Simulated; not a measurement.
BaTiO$_{3}$: several calculations on one system

## 1. Relaxation

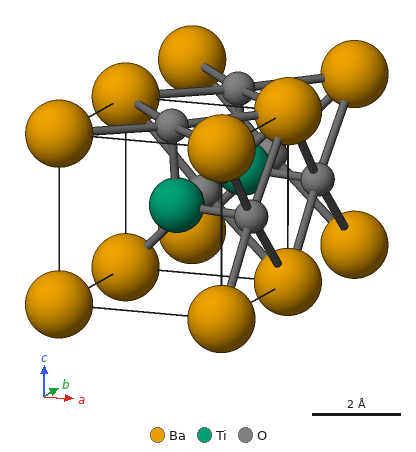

Starting structure of crystalline BaTiO3 (set up in R3m). Style: ball-and-stick. Shown: the cell of the calculation, repeated 1 × 2 × 1 with one cell outlined, slightly off an axis.

Method: DFT r2SCAN, scalar-relativistic, plane waves, PAW.

The input:
```yaml
crystal:
  lattice:
    - [2.8276681575, 1.6325549719, 2.317731608]
    - [-2.8276681575, 1.6325549719, 2.317731608]
    - [0.0, -3.2651099438, 2.317731608]
  atoms:
    - { symbol: Ba, position: [0.0, 0.0, 0.0] }
    - { symbol: Ti, position: [0.514, 0.514, 0.514] }
    - { symbol: O, position: [0.4916, 0.4916, 0.9815] }
    - { symbol: O, position: [0.4916, 0.9815, 0.4916] }
    - { symbol: O, position: [0.9815, 0.4916, 0.4916] }
basis:
  ecutwfc: 500
kpoints:
  mp_grid: { grid: [6, 6, 6] }
hamiltonian:
  xc: r2scan
scf:
  occupations: { method: gaussian, width: 0.02 }
output:
  forces: true
  stress: true
  eigenvalues: true
relax:
  adjacent_minimum: "off"
  f_tol: 0.005
  max_steps: 80
  cell: { stress_tol: 0.05 }
```

Launched with:
```bash
dft run input.yaml --threads 2 --pin off --max-ram 5120MiB --backend cpu --events-out ev --progress --plain --runs-dir out
```

Where does the relaxation end?

The largest move relative to the cell is that of Ba1, 0.019 Å along [1 1 1]. Largest moves by element: Ba 0.019 Å, Ti 0.016 Å, O 0.012 Å. Cell: a = b = c 4.004 → 4.024 Å (+0.5 %). Volume +1.5 %. Among the contacts that change: Ba1–O3 2.884 → 2.926 Å, Ti2–O3 2.136 → 2.163 Å, Ba1–Ti2 3.379 → 3.403 Å, Ba1–Ti2 (another image) 3.574 → 3.591 Å. The space group stays R3m (No. 160). Over 6 accepted moves (7 points after the start) the energy falls by 1.4 meV per atom. The largest force component goes from 0.1 to 0.00017 eV/Å. Pressure: 1.88 GPa at the start and 0.00 GPa at the end. At 1 point the geometry stayed and the basis and grid were re-selected for the new cell (energy shift of 0.1 meV per atom at most each time). Cost: 22 s on 2 threads of Intel(R) Xeon(R) 6975P-C (Granite Rapids) (shared host), peak memory 0.52 GiB.

## 2. Scan

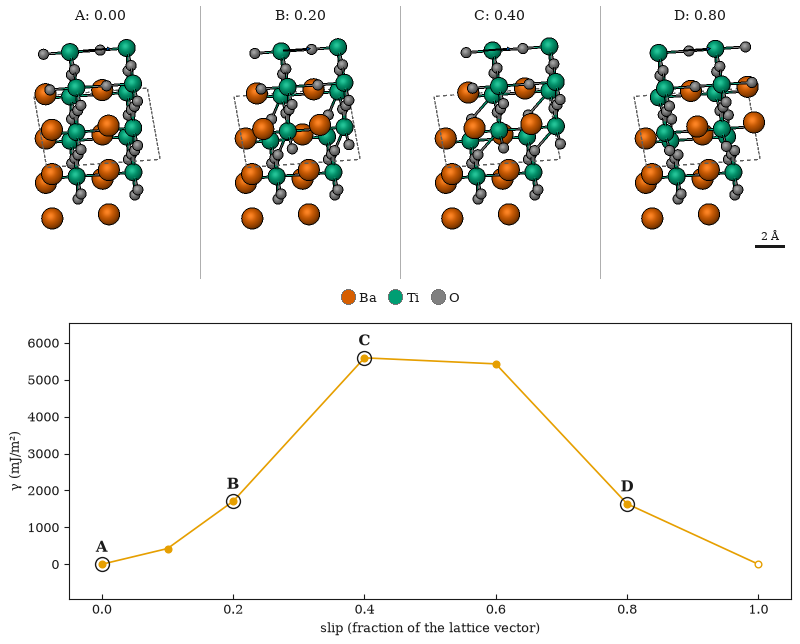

Energy scan for solid BaTiO₃ (R3m), in which the crystal above a cut along the (1 0 1) plane of the conventional cell (between a plane of Ba/O below and one of O/Ti above, 1.96 Å apart) is slid rigidly by fractions of an in-plane lattice vector 4.02 Å long (a generalised stacking fault). One cut stands in each cell, which starts 12.1 Å high; nothing is relaxed, and the dashed outline marks the cut, the arrow on top the direction of slip. The lettered frames are marked on the plot. Hollow markers are points alike by symmetry, not computed again. The picture is a ball-and-stick view of the layers on both sides of the cut, seen obliquely from above.

Method: DFT r2SCAN, scalar-relativistic, plane waves, PAW. Set-up: plane-wave cutoff 500 eV; k-point mesh 6 × 6 × 2; occupations gaussian; smearing width 0.05 eV; no spin polarisation. Energies (free energies at the smearing named) are counted from the relaxed crystal.

> Describe the profile.

The curve starts and ends at zero, since a full lattice vector restores the crystal. Its highest computed point is 5594 mJ/m² at slip 0.40. The points are too sparse to place its extrema closely. Relaxation across the fault would lower the values.

## 3. Scan

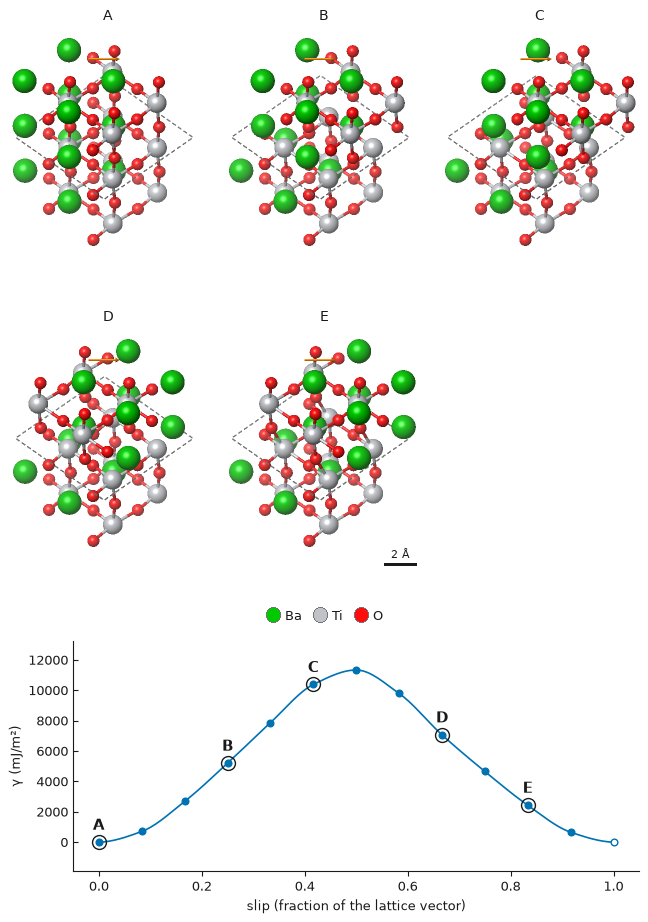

Energy scan for crystalline BaTiO$_{3}$ (R3m), in which the crystal above a cut along the (1 0 1) plane of the conventional cell (between a plane of O/Ti below and one of Ba/O above, 1.87 Å apart) is slid rigidly by fractions of an in-plane lattice vector 5.70 Å long (a generalised stacking fault). One cut stands in each cell, which starts 12.1 Å high; nothing is relaxed, and the dashed outline marks the cut, the arrow on top the direction of slip. The lettered frames are marked on the plot. Hollow markers are points alike by symmetry, not computed again. Style: ball-and-stick. Shown: the layers on both sides of the cut, obliquely from above.

Method: DFT r2SCAN, scalar-relativistic, plane waves, PAW. (plane-wave cutoff 500 eV; k-point mesh 6 × 6 × 2; occupations gaussian; smearing width 0.05 eV; no spin polarisation). Energies (free energies at the smearing named) are counted from the relaxed crystal.

### Read off the main features of the energy profile.

The curve starts and ends at zero, since a full lattice vector restores the crystal. Its highest computed point is 11338 mJ/m² at slip 0.50, which the unstable stacking-fault energy of this rigid path equals or slightly exceeds. No local minimum shows among the points, so there is no metastable fault on this line. The path isn't symmetric about half-way. Relaxation across the fault would lower the values.
